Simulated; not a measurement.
## Run report: Ir, geometry relaxation (part 1 of 2)

The run: geometry relaxation of Ir (slab, 4 atoms in the cell). Method and program: DFT r2SCAN, scalar-relativistic, plane waves, PAW, no spin polarisation.

The structure derives from an entry of the Crystallography Open Database. The input holds or restrains some coordinates. It belongs to a series of runs on one base structure; here: clean slab, lower half held. Figures and captions count atoms from 1; the log counts them from 0 in places.

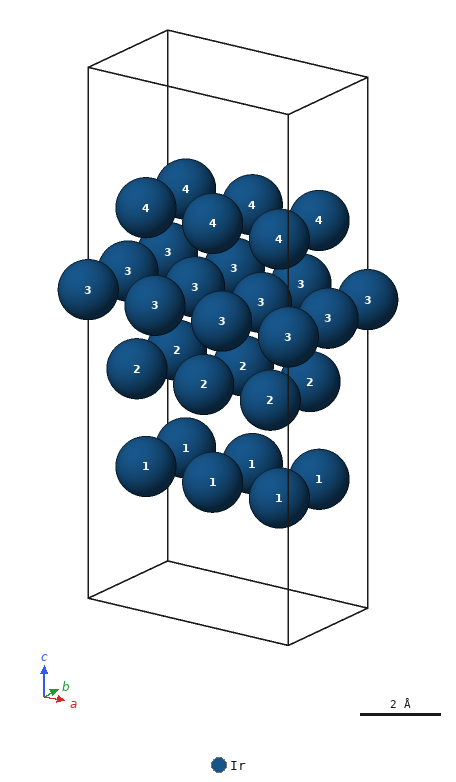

**Figure 1.** The input geometry (spheres-only view of the 3 × 2 repeat of the cell, with the vacuum cut short, seen slightly off an axis; atoms are numbered from 1 in the order of the input). An atom can appear more than once, as a periodic image.

## Summary

| quantity | value |
| --- | --- |
| outcome | converged under the restraints of the input |
| electrons treated | 68 |
| free energy | −47792.9229 eV |
| work function, top face | 5.47 eV |
| work function, bottom face | 5.50 eV |
| Fermi energy | 6.105 eV |
| gap on the k-point mesh | none (metallic) |
| final volume | 151.39 Å³ |
| work function (upper face) | 5.47 eV |
| largest force (length of the vector) at the end, held atoms and coordinates included | 0.425 eV/Å |
| hardware | 2 threads of Arm Neoverse V1, 24 GiB of memory available, shared host |
| wall time | 71 s (CPU time 2.4 min) |
| peak memory | 0.64 GiB |

## Remarks

The program warns: the exchange-correlation potential is rough where the density is thin. Spin–orbit coupling is left out, which matters for Ir.

## Input
```yaml
crystal:
  lattice:
    - [2.718280711, 0.0, 0.0]
    - [-1.3591403555, 2.3541001504, 0.0]
    - [0.0, 0.0, 23.6584007197]
  atoms:
    - { symbol: Ir, position: [0.6666666667, 0.3333333333, 0.3592804138] }
    - { symbol: Ir, position: [0.3333333333, 0.6666666667, 0.4530934713] }
    - { symbol: Ir, position: [0.0, 0.0, 0.5469065287] }
    - { symbol: Ir, position: [0.6666666667, 0.3333333333, 0.6407195862] }
basis:
  ecutwfc: 500
kpoints:
  mp_grid: { grid: [12, 12, 1] }
hamiltonian:
  xc: r2scan
scf:
  occupations: { method: gaussian, width: 0.1 }
output:
  forces: true
  eigenvalues: true
  write_density: true
  write_potential: true
  elf: true
  volumetric_format: npy
relax:
  adjacent_minimum: "off"
  f_tol: 0.03
  max_steps: 70
  constraints: [{ sites: [0, 1] }]
efield:
  axis: 3
  dipole_correction: true
  ramp_width: 0.04
```

Run as:
```bash
dft run input.yaml --threads 2 --pin off --max-ram 5120MiB --backend cpu --events-out ev --progress --plain --runs-dir out
```

## What the program printed
```
Engine: dft, aarch64-unknown-linux-gnu
Pseudopotentials: kind: paw
Pseudopotential: Ir, paw, valence charge 17, recommended cutoff 500 eV (meta_gga), Ir.paw
Functional definition: r2SCAN
  parameter k0 = 0.174
  parameter k1 = 0.065
  parameter a1 = 4.9479
  exchange = r2scan_x(k0 = k0, k1 = k1, a1 = a1)
  correlation = r2scan_c
Crystal: 4 atoms, lattice volume = 151.393 Å³
Basis set: ecut = 500 eV, 3747 PW (Γ), exchange–correlation on 80×80×720 points (64 copies of the dense FFT grid, shifted against one another)
Bands: 41, of which v1, the nominal top of the filled ones, is band 34 counted from 1 (33 counted from 0)
Symmetry: 6 space group operations
k-points: 19 of 144 (time reversal used)
Non-local potential: Ir, projectors of the file, l = 0: 3, l = 1: 2, l = 2: 2, l = 3: 1
PAW form: soft (Blöchl's): semilocal exchange-correlation on the pseudo side does not see the compensation charge
PAW frozen core: Ir, regenerated for the run's functional (the file was generated under x = pbe(κ = 0.804, μ = 0.2195149727645171), c = pbe(β = 0.06672455060314922))
PAW one-centre angular grid: Ir, 590 points (default); XC on 160 Gauss nodes
Initial density: superposition of atomic densities (neutral atoms: chi_scale 0, normalization atom), corrected by the library's trained network
Initial wavefunctions: pseudopotential atomic-orbital guess
Functional: x = r2scan, c = r2scan; τ floored in thin density (d = 2e-4 eV/Å³)
SCF iter   1: F=—  HF=-47792.813404 eV  |F-HF|=—  |Δ(HF+E_count)|=         —  Δρ=8.97e-3  dr2=3.65e-1  dr2_τ=1.27e-1  ethr=1.77e-3  p=0.000 e·Å  D=2.44e-13 V/Å  ΔV_dip=-0.00 eV  dr2_dipole=3.08e-7  V_vac-E_F(+/−)=5.49/5.49 eV  ⟨swp⟩=7.7  Hψ=3540  notcnv=0  defer=3
efield: sawtooth ramp at fractional position 0.9800 (placed from the atoms, in the widest stretch of the axis that holds none; the zero of the levels goes with the place), width 0.0400; the density the first Hamiltonian is built on has a dipole p = 0.000 e·Å; the dipole correction subtracts the counter field D = 2.44e-13 V/Å, which shifts the + side's vacuum level by -0.00 eV against the − side's; the planar-averaged density in the ramp window peaks in size at 1.9e-5 e/Å³
preconditioner: auto → LDOS  [metal: Δε(μ)=0.060 eV  Ē_g=6.537 eV  σ=0.100 eV  W_gap=0.33  n_scr=16 (ndim 8)  ℏωp=18.1 eV  f_vac=0.563  D(μ)=4.37/eV (n_scr^D=16)  β→1.0]
SCF iter   2: F=—  HF=-47792.902954 eV  |F-HF|=—  |Δ(HF+E_count)|=   8.95e-2  Δρ=3.43e-3  dr2=3.82e-2  dr2_τ=1.62e-2  ethr=5.36e-4  p=0.000 e·Å  D=2.66e-5 V/Å  ΔV_dip=-0.00 eV  dr2_dipole=3.84e-7  V_vac-E_F(+/−)=5.47/5.47 eV  ⟨swp⟩=3.1  Hψ=1331  notcnv=0  defer=14
SCF iter   3: F=—  HF=-47792.902496 eV  |F-HF|=—  |Δ(HF+E_count)|=   4.58e-4  Δρ=9.99e-4  dr2=2.25e-3  dr2_τ=1.92e-4  ethr=5.62e-5  p=0.000 e·Å  D=1.35e-5 V/Å  ΔV_dip=-0.00 eV  dr2_dipole=2.27e-8  V_vac-E_F(+/−)=5.52/5.52 eV  ⟨swp⟩=2.0  Hψ=1133  notcnv=0  defer=14
SCF iter   4: F=—  HF=-47792.902475 eV  |F-HF|=—  |Δ(HF+E_count)|=   2.06e-5  Δρ=2.46e-4  dr2=2.26e-4  dr2_τ=1.09e-5  ethr=3.31e-6  p=0.000 e·Å  D=3.56e-6 V/Å  ΔV_dip=-0.00 eV  dr2_dipole=2.76e-8  V_vac-E_F(+/−)=5.51/5.51 eV  ⟨swp⟩=3.3  Hψ=1490  notcnv=0  defer=14
SCF iter   5: F=—  HF=-47792.902464 eV  |F-HF|=—  |Δ(HF+E_count)|=   1.13e-5  Δρ=1.17e-4  dr2=5.04e-5  dr2_τ=3.97e-6  ethr=3.32e-7  p=0.000 e·Å  D=3.70e-6 V/Å  ΔV_dip=-0.00 eV  dr2_dipole=1.16e-9  V_vac-E_F(+/−)=5.51/5.51 eV  ⟨swp⟩=2.4  Hψ=1343  notcnv=0  defer=14
SCF iter   6: F=-47792.902465 eV  HF=-47792.902468 eV  |F-HF|=2.33e-6  |Δ(HF+E_count)|=   4.04e-6  Δρ=4.58e-5  dr2=7.25e-6  dr2_τ=1.27e-7  ethr=3.31e-8  p=0.000 e·Å  D=1.06e-6 V/Å  ΔV_dip=-0.00 eV  dr2_dipole=3.76e-10  V_vac-E_F(+/−)=5.51/5.51 eV  ⟨swp⟩=20.3  Hψ=8158  notcnv=0
SCF 1 converged in 6 iterations: F = -47792.902465 eV  dr2 = 7.25e-6
  greatest PAW one-centre occupation: 1.000 electrons in one spin orbital (limit 2), on the Ir atom at site 0 (counted from 0), in its partial waves of l = 1
relax step   1: F+E_penalty+E_count = -47792.90246537 eV  Δ(F+E_penalty+E_count) = +0.000e0 eV  max|allowed force component| = 5.069e-1 eV/Å  Δτ_max = 0.0000 Å  (6 SCF iters, dr2 threshold 2.25e-5 eV, accepted)
Initial density: handed on by an earlier stage of this run
Initial wavefunctions: those handed on with the density
SCF iter   1: F=—  HF=-47791.761940 eV  |F-HF|=—  |Δ(HF+E_count)|=         —  Δρ=1.73e-2  dr2=6.00e0  dr2_τ=8.81e0  ethr=3.10e-3  p=-0.000 e·Å  D=-8.64e-7 V/Å  ΔV_dip=0.00 eV  dr2_dipole=2.74e0  V_vac-E_F(+/−)=5.43/5.43 eV  ⟨swp⟩=5.5  Hψ=2274  notcnv=0  defer=3
efield: sawtooth ramp at fractional position 0.9800 (handed on by an earlier solve), width 0.0400; the density the first Hamiltonian is built on has a dipole p = -0.000 e·Å; the dipole correction subtracts the counter field D = -8.64e-7 V/Å, which shifts the + side's vacuum level by +0.00 eV against the − side's; the planar-averaged density in the ramp window peaks in size at 8.5e-6 e/Å³
preconditioner: auto → LDOS  [metal: Δε(μ)=0.078 eV  Ē_g=6.746 eV  σ=0.100 eV  W_gap=0.39  n_scr=16 (ndim 8)  ℏωp=18.1 eV  f_vac=0.573  D(μ)=3.81/eV (n_scr^D=16)  β→1.0]
SCF iter   2: F=—  HF=-47793.213969 eV  |F-HF|=—  |Δ(HF+E_count)|=    1.45e0  Δρ=1.89e-2  dr2=8.01e0  dr2_τ=1.31e-1  ethr=3.10e-3  p=0.079 e·Å  D=9.49e-2 V/Å  ΔV_dip=-2.24 eV  dr2_dipole=4.05e0  V_vac-E_F(+/−)=3.62/5.86 eV  ⟨swp⟩=2.2  Hψ=1365  notcnv=0  defer=17
SCF iter   3: F=—  HF=-47792.961264 eV  |F-HF|=—  |Δ(HF+E_count)|=   2.53e-1  Δρ=1.12e-2  dr2=3.07e0  dr2_τ=4.67e-3  ethr=3.10e-3  p=0.050 e·Å  D=5.97e-2 V/Å  ΔV_dip=-1.41 eV  dr2_dipole=1.54e0  V_vac-E_F(+/−)=4.31/5.72 eV  ⟨swp⟩=2.1  Hψ=885  notcnv=0  defer=17
SCF iter   4: F=—  HF=-47792.874712 eV  |F-HF|=—  |Δ(HF+E_count)|=   8.66e-2  Δρ=1.75e-3  dr2=7.82e-2  dr2_τ=3.17e-4  ethr=3.10e-3  p=0.013 e·Å  D=1.61e-2 V/Å  ΔV_dip=-0.38 eV  dr2_dipole=4.25e-2  V_vac-E_F(+/−)=5.16/5.55 eV  ⟨swp⟩=1.9  Hψ=921  notcnv=0  defer=17
SCF iter   5: F=—  HF=-47792.876413 eV  |F-HF|=—  |Δ(HF+E_count)|=   1.70e-3  Δρ=7.47e-4  dr2=1.75e-3  dr2_τ=1.50e-4  ethr=1.15e-4  p=0.004 e·Å  D=4.52e-3 V/Å  ΔV_dip=-0.11 eV  dr2_dipole=2.27e-5  V_vac-E_F(+/−)=5.40/5.51 eV  ⟨swp⟩=2.0  Hψ=1202  notcnv=0  defer=15
SCF iter   6: F=—  HF=-47792.876354 eV  |F-HF|=—  |Δ(HF+E_count)|=   5.92e-5  Δρ=3.17e-4  dr2=3.36e-4  dr2_τ=4.32e-5  ethr=2.58e-6  p=0.002 e·Å  D=1.96e-3 V/Å  ΔV_dip=-0.05 eV  dr2_dipole=5.01e-5  V_vac-E_F(+/−)=5.44/5.49 eV  ⟨swp⟩=2.6  Hψ=1374  notcnv=0  defer=15
SCF iter   7: F=—  HF=-47792.876309 eV  |F-HF|=—  |Δ(HF+E_count)|=   4.45e-5  Δρ=9.61e-5  dr2=1.13e-4  dr2_τ=4.51e-6  ethr=4.93e-7  p=0.003 e·Å  D=3.11e-3 V/Å  ΔV_dip=-0.07 eV  dr2_dipole=5.77e-5  V_vac-E_F(+/−)=5.43/5.50 eV  ⟨swp⟩=2.8  Hψ=1363  notcnv=0  defer=15
SCF iter   8: F=-47792.876301 eV  HF=-47792.876305 eV  |F-HF|=4.60e-6  |Δ(HF+E_count)|=   4.11e-6  Δρ=3.35e-5  dr2=4.62e-6  dr2_τ=3.36e-7  ethr=2.36e-8  p=0.002 e·Å  D=2.85e-3 V/Å  ΔV_dip=-0.07 eV  dr2_dipole=1.70e-6  V_vac-E_F(+/−)=5.43/5.50 eV  ⟨swp⟩=18.7  Hψ=8339  notcnv=0
SCF 2 converged in 8 iterations: F = -47792.876301 eV  dr2 = 4.62e-6
  greatest PAW one-centre occupation: 1.001 electrons in one spin orbital (limit 2), on the Ir atom at site 3 (counted from 0), in its partial waves of l = 1
relax step   2: F+E_penalty+E_count = -47792.87630065 eV  Δ(F+E_penalty+E_count) = +2.616e-2 eV  max|allowed force component| = 9.482e-1 eV/Å  Δτ_max = 0.1949 Å  (8 SCF iters, dr2 threshold 1.61e-5 eV, rejected (line search))
iter 1 solved again at ethr=1.02e-4 eV; its pass at ethr=3.10e-3 eV (dr2=6.93e-2 eV) is discarded
SCF iter   1: F=—  HF=-47792.291635 eV  |F-HF|=—  |Δ(HF+E_count)|=         —  Δρ=6.23e-3  dr2=8.91e-2  dr2_τ=2.69e0  ethr=1.02e-4  p=0.002 e·Å  D=2.85e-3 V/Å  ΔV_dip=-0.07 eV  dr2_dipole=3.31e-2  V_vac-E_F(+/−)=5.42/5.49 eV  ⟨swp⟩=2.0  Hψ=3110  notcnv=0  defer=13
efield: sawtooth ramp at fractional position 0.9800 (handed on by an earlier solve), width 0.0400; the density the first Hamiltonian is built on has a dipole p = 0.002 e·Å; the dipole correction subtracts the counter field D = 2.85e-3 V/Å, which shifts the + side's vacuum level by -0.07 eV against the − side's; the planar-averaged density in the ramp window peaks in size at 1.5e-5 e/Å³
eigensolver tolerance schedule calibrated: the retry pair's looser diagonalisation under-reported the residual by θ = 0.22 (0.15/decade); ethr = c·dr2/N_el runs at the constant in force after the calibration composes with the one it found (an armed cap, an earlier calibration), c = 4.5e-2
preconditioner: auto → LDOS  [metal: Δε(μ)=0.078 eV  Ē_g=6.593 eV  σ=0.100 eV  W_gap=0.41  n_scr=16 (ndim 8)  ℏωp=18.1 eV  f_vac=0.567  D(μ)=4.42/eV (n_scr^D=16)  β→1.0]
SCF iter   2: F=—  HF=-47792.942657 eV  |F-HF|=—  |Δ(HF+E_count)|=   6.51e-1  Δρ=6.04e-3  dr2=3.82e-1  dr2_τ=5.10e-3  ethr=5.84e-5  p=-0.005 e·Å  D=-6.03e-3 V/Å  ΔV_dip=0.14 eV  dr2_dipole=8.63e-2  V_vac-E_F(+/−)=5.67/5.52 eV  ⟨swp⟩=3.0  Hψ=1856  notcnv=0  defer=13  recentre
SCF iter   3: F=—  HF=-47792.926969 eV  |F-HF|=—  |Δ(HF+E_count)|=   1.57e-2  Δρ=5.30e-3  dr2=3.81e-1  dr2_τ=4.16e-3  ethr=5.84e-5  p=-0.003 e·Å  D=-3.19e-3 V/Å  ΔV_dip=0.08 eV  dr2_dipole=1.33e-1  V_vac-E_F(+/−)=5.59/5.52 eV  ⟨swp⟩=2.0  Hψ=1144  notcnv=0  defer=13
SCF iter   4: F=—  HF=-47792.930113 eV  |F-HF|=—  |Δ(HF+E_count)|=   3.14e-3  Δρ=5.88e-3  dr2=4.40e-1  dr2_τ=6.96e-3  ethr=5.84e-5  p=-0.001 e·Å  D=-7.04e-4 V/Å  ΔV_dip=0.02 eV  dr2_dipole=1.58e-1  V_vac-E_F(+/−)=5.55/5.54 eV  ⟨swp⟩=1.0  Hψ=764  notcnv=0  defer=13
SCF iter   5: F=—  HF=-47792.933089 eV  |F-HF|=—  |Δ(HF+E_count)|=   2.98e-3  Δρ=6.54e-3  dr2=5.17e-1  dr2_τ=7.38e-3  ethr=5.84e-5  p=-0.000 e·Å  D=-6.75e-5 V/Å  ΔV_dip=0.00 eV  dr2_dipole=1.75e-1  V_vac-E_F(+/−)=5.54/5.54 eV  ⟨swp⟩=1.3  Hψ=828  notcnv=0  defer=13
SCF iter   6: F=—  HF=-47792.933410 eV  |F-HF|=—  |Δ(HF+E_count)|=   3.21e-4  Δρ=6.60e-3  dr2=5.35e-1  dr2_τ=7.48e-3  ethr=5.84e-5  p=0.000 e·Å  D=4.39e-4 V/Å  ΔV_dip=-0.01 eV  dr2_dipole=1.84e-1  V_vac-E_F(+/−)=5.53/5.54 eV  ⟨swp⟩=1.7  Hψ=839  notcnv=0  defer=13
SCF iter   7: F=—  HF=-47792.931257 eV  |F-HF|=—  |Δ(HF+E_count)|=   2.15e-3  Δρ=6.03e-3  dr2=4.54e-1  dr2_τ=5.58e-3  ethr=5.84e-5  p=-0.000 e·Å  D=-5.64e-4 V/Å  ΔV_dip=0.01 eV  dr2_dipole=1.57e-1  V_vac-E_F(+/−)=5.55/5.54 eV  ⟨swp⟩=1.6  Hψ=872  notcnv=0  defer=13
SCF iter   8: F=—  HF=-47792.929172 eV  |F-HF|=—  |Δ(HF+E_count)|=   2.09e-3  Δρ=5.24e-3  dr2=3.41e-1  dr2_τ=4.26e-3  ethr=5.84e-5  p=-0.002 e·Å  D=-1.82e-3 V/Å  ΔV_dip=0.04 eV  dr2_dipole=1.17e-1  V_vac-E_F(+/−)=5.58/5.54 eV  ⟨swp⟩=1.5  Hψ=868  notcnv=0  defer=13
SCF iter   9: F=—  HF=-47792.927860 eV  |F-HF|=—  |Δ(HF+E_count)|=   1.31e-3  Δρ=4.60e-3  dr2=2.66e-1  dr2_τ=3.33e-3  ethr=5.84e-5  p=-0.001 e·Å  D=-1.23e-3 V/Å  ΔV_dip=0.03 eV  dr2_dipole=9.07e-2  V_vac-E_F(+/−)=5.56/5.53 eV  ⟨swp⟩=1.5  Hψ=918  notcnv=0  defer=13
SCF iter  10: F=—  HF=-47792.927297 eV  |F-HF|=—  |Δ(HF+E_count)|=   5.64e-4  Δρ=4.81e-3  dr2=2.89e-1  dr2_τ=3.00e-3  ethr=5.84e-5  p=-0.002 e·Å  D=-2.85e-3 V/Å  ΔV_dip=0.07 eV  dr2_dipole=9.33e-2  V_vac-E_F(+/−)=5.59/5.52 eV  ⟨swp⟩=1.6  Hψ=873  notcnv=0  defer=13
SCF iter  11: F=—  HF=-47792.925912 eV  |F-HF|=—  |Δ(HF+E_count)|=   1.38e-3  Δρ=3.76e-3  dr2=1.25e-1  dr2_τ=4.66e-4  ethr=5.84e-5  p=-0.006 e·Å  D=-7.05e-3 V/Å  ΔV_dip=0.17 eV  dr2_dipole=3.21e-2  V_vac-E_F(+/−)=5.68/5.51 eV  ⟨swp⟩=1.8  Hψ=854  notcnv=0  defer=13
SCF iter  12: F=—  HF=-47792.922755 eV  |F-HF|=—  |Δ(HF+E_count)|=   3.16e-3  Δρ=1.36e-3  dr2=4.13e-3  dr2_τ=1.14e-4  ethr=5.84e-5  p=-0.005 e·Å  D=-6.20e-3 V/Å  ΔV_dip=0.15 eV  dr2_dipole=1.36e-4  V_vac-E_F(+/−)=5.65/5.50 eV  ⟨swp⟩=1.3  Hψ=819  notcnv=0  defer=13
SCF iter  13: F=—  HF=-47792.922688 eV  |F-HF|=—  |Δ(HF+E_count)|=   6.70e-5  Δρ=3.62e-4  dr2=2.69e-4  dr2_τ=3.44e-5  ethr=2.70e-6  p=0.001 e·Å  D=1.27e-3 V/Å  ΔV_dip=-0.03 eV  dr2_dipole=3.79e-5  V_vac-E_F(+/−)=5.47/5.50 eV  ⟨swp⟩=3.1  Hψ=1541  notcnv=0  defer=13
SCF iter  14: F=—  HF=-47792.922726 eV  |F-HF|=—  |Δ(HF+E_count)|=   3.82e-5  Δρ=1.36e-4  dr2=3.33e-5  dr2_τ=7.88e-6  ethr=1.76e-7  p=0.001 e·Å  D=1.10e-3 V/Å  ΔV_dip=-0.03 eV  dr2_dipole=3.88e-7  V_vac-E_F(+/−)=5.47/5.50 eV  ⟨swp⟩=2.9  Hψ=1563  notcnv=0  defer=13
SCF iter  15: F=—  HF=-47792.922789 eV  |F-HF|=—  |Δ(HF+E_count)|=   6.35e-5  Δρ=4.67e-5  dr2=3.54e-6  dr2_τ=4.30e-7  ethr=2.18e-8  p=0.001 e·Å  D=1.21e-3 V/Å  ΔV_dip=-0.03 eV  dr2_dipole=7.76e-8  V_vac-E_F(+/−)=5.47/5.50 eV  ⟨swp⟩=2.8  Hψ=1541  notcnv=0  defer=15
SCF iter  16: F=—  HF=-47792.922791 eV  |F-HF|=—  |Δ(HF+E_count)|=   1.84e-6  Δρ=2.06e-5  dr2=1.56e-6  dr2_τ=1.14e-7  ethr=2.32e-9  p=0.001 e·Å  D=1.26e-3 V/Å  ΔV_dip=-0.03 eV  dr2_dipole=6.31e-9  V_vac-E_F(+/−)=5.47/5.50 eV  ⟨swp⟩=3.1  Hψ=1612  notcnv=0  defer=15
SCF iter  17: F=—  HF=-47792.922791 eV  |F-HF|=—  |Δ(HF+E_count)|=   4.31e-8  Δρ=8.16e-6  dr2=1.91e-7  dr2_τ=6.25e-9  ethr=1.02e-9  p=0.001 e·Å  D=1.24e-3 V/Å  ΔV_dip=-0.03 eV  dr2_dipole=4.05e-9  V_vac-E_F(+/−)=5.47/5.50 eV  ⟨swp⟩=2.2  Hψ=1144  notcnv=0  defer=15
SCF iter  18: F=-47792.922791 eV  HF=-47792.922791 eV  |F-HF|=6.16e-9  |Δ(HF+E_count)|=   9.81e-8  Δρ=2.23e-6  dr2=2.48e-8  dr2_τ=7.51e-10  ethr=6.55e-11  p=0.001 e·Å  D=1.21e-3 V/Å  ΔV_dip=-0.03 eV  dr2_dipole=4.57e-9  V_vac-E_F(+/−)=5.47/5.50 eV  ⟨swp⟩=18.8  Hψ=6852  notcnv=0
SCF 3 converged in 18 iterations: F = -47792.922791 eV  dr2 = 2.48e-8
  greatest PAW one-centre occupation: 1.000 electrons in one spin orbital (limit 2), on the Ir atom at site 3 (counted from 0), in its partial waves of l = 1
relax step   3: F+E_penalty+E_count = -47792.92279137 eV  Δ(F+E_penalty+E_count) = -2.033e-2 eV  max|allowed force component| = 5.459e-2 eV/Å  Δτ_max = 0.0871 Å  (18 SCF iters, accepted)
```
